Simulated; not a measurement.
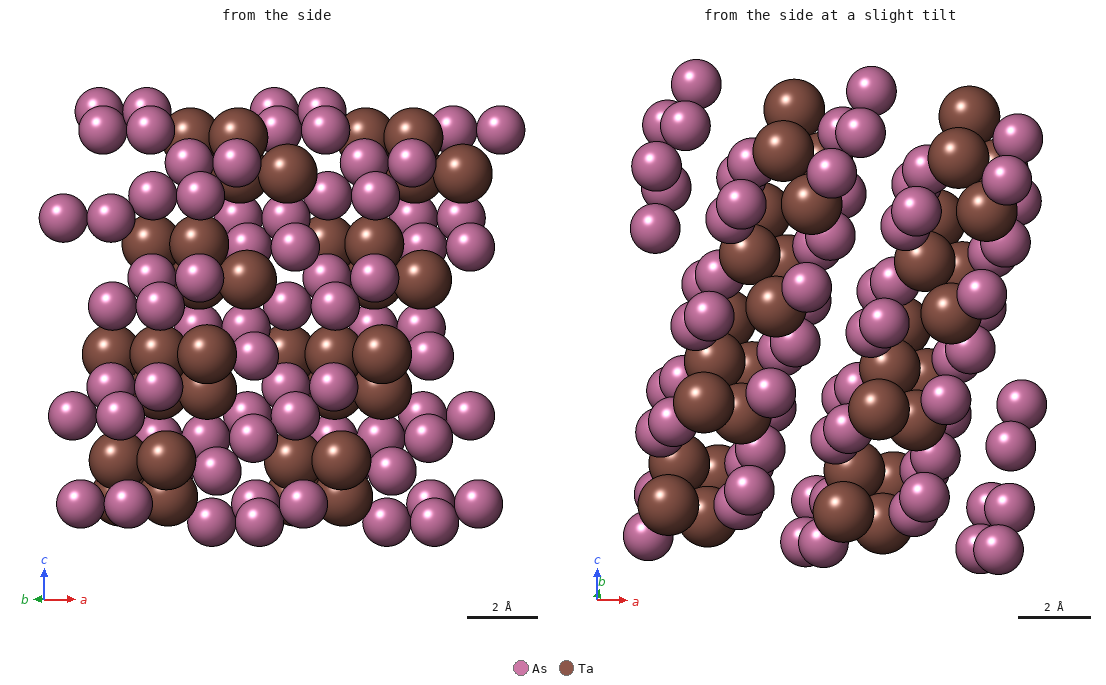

A spheres-only picture of a periodic slab, seen from the side and from the side at a slight tilt. The surface normal points up in side views; the vacuum is left out. 2×2 cells are drawn in the plane, with atoms at the edges repeated.

The cell holds 8 Ta, 16 As. The slab was cut from bulk TaAs2 (C2/m).

What is the thickness of the slab?

About 12 Å from the lowest to the highest atom.

Index the surface.

(1 1 0).

Setup: DFT PBE, scalar-relativistic, plane waves, PAW; a cutoff energy of 420 eV, the zone sampled with 7×5×1 points, Gaussian smearing of 0.1 eV, no spin polarisation.

Give the work function of each face.

4.96 eV on both faces.

Provenance: a structure based on an entry of the Materials Project, from which, or from its relaxed cell, a slab was cut. The atoms were relaxed in a fixed cell with DFT PBE, scalar-relativistic, plane waves, PAW.

Cost: the PBE relaxation behind this (24 atoms in its input) took 65 min of wall time on 2 threads of Intel Xeon at 2.5 GHz (Skylake/Cascade Lake), with a peak memory of 3.7 GiB. The host was shared, and the program was a development build.
